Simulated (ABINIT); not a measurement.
**Run report: PtSe₂, geometry relaxation (part 3 of 3)**

The same run, continued: PtSe₂ (3 atoms in the cell); Kohn-Sham DFT of a periodic cell, LDA, PseudoDojo NC SR LDA v0.4.1 standard (ABINIT 10.8.3); cutoff 1170.09 eV, 6×6×4 k-mesh, fermi-dirac of 0.05 eV. The structure derives from an entry of the Crystallography Open Database. The run did not end well.

Geometry of the input (Å; fractional positions):
```
3.7240  0.0000  0.0000
-1.8620  3.2251  0.0000
0.0000  0.0000  5.0620
Pt 0.0000  0.0000  0.0000
Se 0.6667  0.3333  0.7500
Se 0.3333  0.6667  0.2500
```

**What the program printed, continued**
```
     iter   Etot(hartree)      deltaE(h)  residm     vres2
 ETOT  1  -373.06946189920    -3.731E+02 2.042E+02 2.344E+02
 ETOT  2  -373.06120410220     8.258E-03 1.527E-02 3.265E+02
 ETOT  3  -373.08967751682    -2.847E-02 5.439E-04 9.246E+01
 ETOT  4  -373.09671101979    -7.034E-03 5.531E-05 5.878E-01
 ETOT  5  -373.09676905556    -5.804E-05 1.339E-04 1.235E-01
 ETOT  6  -373.09677674331    -7.688E-06 2.518E-05 5.563E-04
 ETOT  7  -373.09677678952    -4.621E-08 8.021E-05 2.508E-05
 ETOT  8  -373.09677679158    -2.061E-09 2.259E-05 7.511E-07
 ETOT  9  -373.09677679160    -2.069E-11 8.201E-05 3.195E-08
 ETOT 10  -373.09677679160    -1.592E-12 2.140E-05 4.552E-10
 ETOT 11  -373.09677679161    -5.969E-12 7.753E-05 8.742E-12
 ETOT 12  -373.09677679160     1.251E-11 1.977E-05 6.042E-13

 At SCF step   12       vres2   =  6.04E-13 < tolvrs=  1.00E-12 =>converged.

 Cartesian components of stress tensor (hartree/bohr^3)
  sigma(1 1)= -2.57709293E-05  sigma(3 2)=  0.00000000E+00
  sigma(2 2)= -2.57709294E-05  sigma(3 1)=  0.00000000E+00
  sigma(3 3)=  1.52345947E-05  sigma(2 1)=  0.00000000E+00

--- !ResultsGS
iteration_state: {dtset: 1, itime: 5, icycle: 1, }
comment   : Summary of ground state results
lattice_vectors:
- [  7.0297431,   0.0000000,   0.0000000, ]
- [ -3.5148715,   6.0879361,   0.0000000, ]
- [  0.0000000,   0.0000000,   9.1835726, ]
lattice_lengths: [   7.02974,    7.02974,    9.18357, ]
lattice_angles: [ 90.000,  90.000, 120.000, ] # degrees, (23, 13, 12)
lattice_volume:   3.9302593E+02
convergence: {deltae:  1.251E-11, res2:  6.042E-13, residm:  1.977E-05, diffor: null, }
etotal    :  -3.73096777E+02
entropy   :   0.00000000E+00
fermie    :   3.12620091E-01
cartesian_stress_tensor: # hartree/bohr^3
- [ -2.57709293E-05,   0.00000000E+00,   0.00000000E+00, ]
- [  0.00000000E+00,  -2.57709294E-05,   0.00000000E+00, ]
- [  0.00000000E+00,   0.00000000E+00,   1.52345947E-05, ]
pressure_GPa:   3.5607E-01
xred      :
- [  1.8429E-28,   3.6373E-28,   5.9189E-19, Pt]
- [  6.6667E-01,   3.3333E-01,   7.3822E-01, Se]
- [  3.3333E-01,   6.6667E-01,   2.6178E-01, Se]
cartesian_forces: # hartree/bohr
- [ -2.55357386E-29,  -1.47430656E-29,   7.22801448E-20, ]
- [ -1.02142954E-28,  -1.47430656E-28,  -1.01812749E-03, ]
- [  1.27678693E-28,   1.62173721E-28,   1.01812749E-03, ]
force_length_stats: {min:   7.22801448E-20, max:   1.01812749E-03, mean:   6.78751660E-04, }
...

 Integrated electronic density in atomic spheres:
 ------------------------------------------------
 Atom  Sphere_radius  Integrated_density
    1        2.00000         14.48293493
    2        2.00000         13.21910555
    3        2.00000         13.21910555

---OUTPUT-----------------------------------------------------------------------

 Cartesian coordinates (xcart) [bohr]
  1.70617015481938E-29  2.21436240669356E-27  5.43564083679473E-18
  3.51487153753685E+00  2.02931202836810E+00  6.77953988100442E+00
  9.06131779331045E-16  4.05862405673621E+00  2.40403269999099E+00
 Reduced coordinates (xred)
  1.84291860925493E-28  3.63729575300825E-28  5.91887393370561E-19
  6.66666666666667E-01  3.33333333333333E-01  7.38224674679882E-01
  3.33333333333333E-01  6.66666666666667E-01  2.61775325320118E-01
 Cartesian forces (fcart) [Ha/bohr]; max,rms= 1.01813E-03 4.79950E-04 (free atoms)
 -2.55357385933687E-29 -1.47430655508065E-29  7.22801448323670E-20
 -1.02142954373475E-28 -1.47430655508065E-28 -1.01812749066519E-03
  1.27678692966843E-28  1.62173721058871E-28  1.01812749066519E-03
 Gradient of E wrt nuclear positions in reduced coordinates (gred)
  1.79509681543626E-28  6.26033870860998E-45 -6.63789956232902E-19
  7.18038726174503E-28  5.38529044630877E-28  9.35004770723047E-03
 -8.97548407718129E-28 -5.38529044630877E-28 -9.35004770723047E-03
 Scale of Primitive Cell (acell) [bohr]
  7.02974307507371E+00  7.02974307508474E+00  9.18357258099541E+00
 Real space primitive translations (rprimd) [bohr]
  7.02974307507371E+00  0.00000000000000E+00  0.00000000000000E+00
 -3.51487153753685E+00  6.08793608510431E+00  0.00000000000000E+00
  0.00000000000000E+00  0.00000000000000E+00  9.18357258099541E+00
 Unitary Cell Volume (ucvol) [Bohr^3]=  3.93025926012845E+02
 Angles (23,13,12)= [degrees]
  9.00000000000000E+01  9.00000000000000E+01  1.19999999999948E+02
 Lengths [Bohr]
  7.02974307507371E+00  7.02974307508474E+00  9.18357258099541E+00
 Stress tensor in cartesian coordinates (strten) [Ha/bohr^3]
 -2.57709292800570E-05  0.00000000000000E+00  0.00000000000000E+00
  0.00000000000000E+00 -2.57709293927794E-05  0.00000000000000E+00
  0.00000000000000E+00  0.00000000000000E+00  1.52345946759398E-05
 Total energy (etotal) [Ha]= -3.73096776791597E+02

 Difference of energy with previous step (new-old):
           Absolute (Ha)=-2.52422E-04
           Relative     =-6.76560E-07

--- Iteration: ( 6/50) Internal Cycle: (1/1)
--------------------------------------------------------------------------------

---SELF-CONSISTENT-FIELD CONVERGENCE--------------------------------------------

--- !BeginCycle
iteration_state: {dtset: 1, itime: 6, icycle: 1, }
solver: {iscf: 7, nstep: 80, nline: 4, wfoptalg: 0, }
tolerances: {tolvrs: 1.00E-12, }
...

     iter   Etot(hartree)      deltaE(h)  residm     vres2
 ETOT  1  -373.07944887630    -3.731E+02 4.776E-02 1.472E+02
 ETOT  2  -373.07760989485     1.839E-03 9.779E-04 1.724E+02
 ETOT  3  -373.09212328636    -1.451E-02 3.269E-04 6.005E+01
 ETOT  4  -373.09681783206    -4.695E-03 3.851E-05 2.090E-01
 ETOT  5  -373.09684265528    -2.482E-05 2.954E-05 5.664E-02
 ETOT  6  -373.09684640636    -3.751E-06 4.245E-06 1.580E-04
 ETOT  7  -373.09684641991    -1.355E-08 1.545E-05 9.220E-06
 ETOT  8  -373.09684642069    -7.799E-10 3.902E-06 2.139E-07
 ETOT  9  -373.09684642069     2.672E-12 1.621E-05 1.683E-08
 ETOT 10  -373.09684642071    -2.069E-11 3.868E-06 4.110E-10
 ETOT 11  -373.09684642070     9.607E-12 1.691E-05 1.753E-12
 ETOT 12  -373.09684642069     1.677E-11 3.907E-06 1.778E-13

 At SCF step   12       vres2   =  1.78E-13 < tolvrs=  1.00E-12 =>converged.

 Cartesian components of stress tensor (hartree/bohr^3)
  sigma(1 1)= -2.65975963E-05  sigma(3 2)=  0.00000000E+00
  sigma(2 2)= -2.65975964E-05  sigma(3 1)=  0.00000000E+00
  sigma(3 3)=  1.39892927E-06  sigma(2 1)=  0.00000000E+00

--- !ResultsGS
iteration_state: {dtset: 1, itime: 6, icycle: 1, }
comment   : Summary of ground state results
lattice_vectors:
- [  7.0350264,   0.0000000,   0.0000000, ]
- [ -3.5175132,   6.0925116,   0.0000000, ]
- [  0.0000000,   0.0000000,   9.0710523, ]
lattice_lengths: [   7.03503,    7.03503,    9.07105, ]
lattice_angles: [ 90.000,  90.000, 120.000, ] # degrees, (23, 13, 12)
lattice_volume:   3.8879419E+02
convergence: {deltae:  1.677E-11, res2:  1.778E-13, residm:  3.907E-06, diffor: null, }
etotal    :  -3.73096846E+02
entropy   :   0.00000000E+00
fermie    :   3.17669399E-01
cartesian_stress_tensor: # hartree/bohr^3
- [ -2.65975963E-05,   0.00000000E+00,   0.00000000E+00, ]
- [  0.00000000E+00,  -2.65975964E-05,   0.00000000E+00, ]
- [  0.00000000E+00,   0.00000000E+00,   1.39892927E-06, ]
pressure_GPa:   5.0797E-01
xred      :
- [  2.6115E-28,   5.3157E-28,   7.0774E-19, Pt]
- [  6.6667E-01,   3.3333E-01,   7.3484E-01, Se]
- [  3.3333E-01,   6.6667E-01,   2.6516E-01, Se]
cartesian_forces: # hartree/bohr
- [ -1.02066245E-28,   5.89279738E-29,  -0.00000000E+00, ]
- [  5.10331223E-29,  -2.06247908E-28,   6.46176246E-04, ]
- [  5.10331223E-29,   1.47319934E-28,  -6.46176246E-04, ]
force_length_stats: {min:   1.17855948E-28, max:   6.46176246E-04, mean:   4.30784164E-04, }
...

 Integrated electronic density in atomic spheres:
 ------------------------------------------------
 Atom  Sphere_radius  Integrated_density
    1        2.00000         14.49772535
    2        2.00000         13.21442743
    3        2.00000         13.21442743

---OUTPUT-----------------------------------------------------------------------

 Cartesian coordinates (xcart) [bohr]
 -3.26196586240108E-29  3.23857944074672E-27  6.41995701452419E-18
  3.51751320552123E+00  2.03083719609000E+00  6.66572907783963E+00
  3.13915071510306E-16  4.06167439217999E+00  2.40532326359300E+00
 Reduced coordinates (xred)
  2.61146859434028E-28  5.31567218843212E-28  7.07741149855416E-19
  6.66666666666667E-01  3.33333333333333E-01  7.34835256918701E-01
  3.33333333333333E-01  6.66666666666667E-01  2.65164743081299E-01
 Cartesian forces (fcart) [Ha/bohr]; max,rms= 6.46176E-04 3.04610E-04 (free atoms)
 -1.02066244562698E-28  5.89279737733248E-29 -0.00000000000000E+00
  5.10331222813493E-29 -2.06247908206637E-28  6.46176246110409E-04
  5.10331222813493E-29  1.47319934433312E-28 -6.46176246110409E-04
 Gradient of E wrt nuclear positions in reduced coordinates (gred)
  7.18038726174503E-28 -7.18038726174503E-28 -0.00000000000000E+00
 -3.59019363087252E-28  1.43607745234901E-27 -5.86149855025797E-03
 -3.59019363087252E-28 -7.18038726174503E-28  5.86149855025797E-03
 Scale of Primitive Cell (acell) [bohr]
  7.03502641104246E+00  7.03502641105351E+00  9.07105234143263E+00
 Real space primitive translations (rprimd) [bohr]
  7.03502641104246E+00  0.00000000000000E+00  0.00000000000000E+00
 -3.51751320552123E+00  6.09251158826999E+00  0.00000000000000E+00
  0.00000000000000E+00  0.00000000000000E+00  9.07105234143263E+00
 Unitary Cell Volume (ucvol) [Bohr^3]=  3.88794192377896E+02
 Angles (23,13,12)= [degrees]
  9.00000000000000E+01  9.00000000000000E+01  1.19999999999948E+02
 Lengths [Bohr]
  7.03502641104246E+00  7.03502641105351E+00  9.07105234143263E+00
 Stress tensor in cartesian coordinates (strten) [Ha/bohr^3]
 -2.65975962955578E-05  0.00000000000000E+00  0.00000000000000E+00
  0.00000000000000E+00 -2.65975964107538E-05  0.00000000000000E+00
  0.00000000000000E+00  0.00000000000000E+00  1.39892926611859E-06
 Total energy (etotal) [Ha]= -3.73096846420686E+02

 Difference of energy with previous step (new-old):
           Absolute (Ha)=-6.96291E-05
           Relative     =-1.86625E-07

--- Iteration: ( 7/50) Internal Cycle: (1/1)
--------------------------------------------------------------------------------

---SELF-CONSISTENT-FIELD CONVERGENCE--------------------------------------------

--- !BeginCycle
iteration_state: {dtset: 1, itime: 7, icycle: 1, }
solver: {iscf: 7, nstep: 80, nline: 4, wfoptalg: 0, }
tolerances: {tolvrs: 1.00E-12, }
...

     iter   Etot(hartree)      deltaE(h)  residm     vres2
```

**Trajectory as extended XYZ (Å, eV, eV/Å), 6 frames, from step=0 to step=5**
```
3
Lattice="3.7240 0.0000 0.0000 -1.8620 3.2251 0.0000 0.0000 0.0000 5.0620" Properties=species:S:1:pos:R:3:forces:R:3 step=0 energy=-10152.44947
Pt    0.0000    0.0000    0.0000    0.0000   0.0000   0.0000
Se    1.8620    1.0750    3.7965    0.0000   0.0000  -0.1845
Se    0.0000    2.1501    1.2655    0.0000   0.0000   0.1845
3
Lattice="3.7234 0.0000 0.0000 -1.8617 3.2246 0.0000 0.0000 0.0000 5.0552" Properties=species:S:1:pos:R:3:forces:R:3 step=1 energy=-10152.45086
Pt    0.0000    0.0000    0.0000    0.0000   0.0000   0.0000
Se    1.8617    1.0749    3.7895    0.0000   0.0000  -0.1866
Se    0.0000    2.1497    1.2657    0.0000   0.0000   0.1866
3
Lattice="3.6932 0.0000 0.0000 -1.8466 3.1984 0.0000 0.0000 0.0000 4.5209" Properties=species:S:1:pos:R:3:forces:R:3 step=2 energy=-10152.37831
Pt    0.0000    0.0000    0.0000    0.0000   0.0000   0.0000
Se    1.8466    1.0661    3.2521    0.0000   0.0000   0.3112
Se    0.0000    2.1323    1.2688    0.0000   0.0000  -0.3112
3
Lattice="3.7202 0.0000 0.0000 -1.8601 3.2218 0.0000 0.0000 0.0000 4.9275" Properties=species:S:1:pos:R:3:forces:R:3 step=3 energy=-10152.47363
Pt    0.0000    0.0000    0.0000    0.0000   0.0000   0.0000
Se    1.8601    1.0739    3.6570    0.0000   0.0000  -0.1220
Se    0.0000    2.1479    1.2705    0.0000   0.0000   0.1220
3
Lattice="3.7200 0.0000 0.0000 -1.8600 3.2216 0.0000 0.0000 0.0000 4.8597" Properties=species:S:1:pos:R:3:forces:R:3 step=4 energy=-10152.48050
Pt    0.0000    0.0000    0.0000    0.0000   0.0000   0.0000
Se    1.8600    1.0739    3.5876    0.0000   0.0000  -0.0524
Se    0.0000    2.1477    1.2722    0.0000   0.0000   0.0524
3
Lattice="3.7228 0.0000 0.0000 -1.8614 3.2240 0.0000 0.0000 0.0000 4.8002" Properties=species:S:1:pos:R:3:forces:R:3 step=5 energy=-10152.48240
Pt    0.0000    0.0000    0.0000    0.0000   0.0000   0.0000
Se    1.8614    1.0747    3.5274    0.0000   0.0000   0.0332
Se    0.0000    2.1493    1.2728    0.0000   0.0000  -0.0332
```

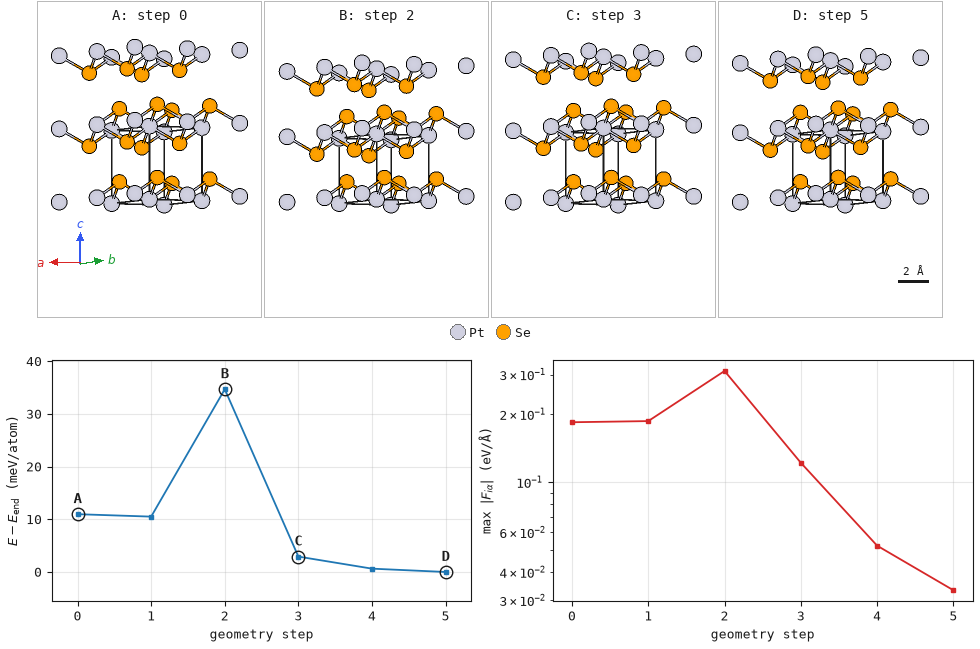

**Figure 1.** Frames of the relaxation (ball-and-stick view of the cell of the calculation, repeated 2 × 2 × 2, seen at an oblique angle) above the curves, on which the letters mark them (steps are counted from 0).

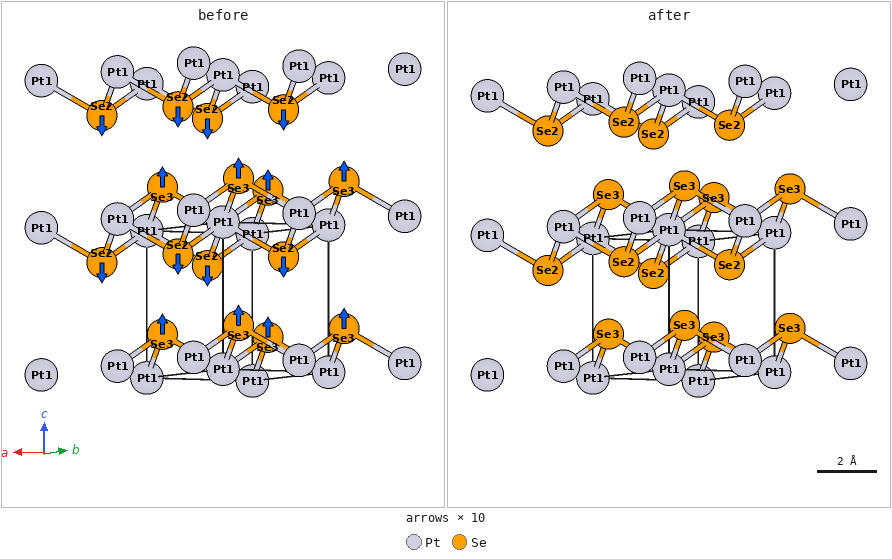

**Figure 2.** Before (left) and after (right) the relaxation, at one scale (ball-and-stick view of the cell of the calculation, repeated 2 × 2 × 2, seen at an oblique angle). The blue arrows give the displacements (without the part carried along by the change of the cell), magnified 10 times. The run was cut off at its time limit before it had confirmed the relaxation, so the last structure need not be the relaxed one. After 5 geometry steps the energy has fallen by 11.0 meV per atom. Largest force component: 0.18 eV/Å at the start, 0.033 eV/Å at the end. The largest moves relative to the cell, 0.073 Å, are those of Se2 and Se3. Pt stays in place. The volume changes by −5.2 %, with a = b 3.724 → 3.723 Å (0.0 %), c 5.062 → 4.800 Å (−5.2 %). The space group stays P-3m1 (No. 164). (Atoms are counted from 1 in the order of the input.)

The LDA cell relaxation behind this (3 atoms in its input) was stopped at its time limit. The command was `abinit run.abi > log 2>&1`.
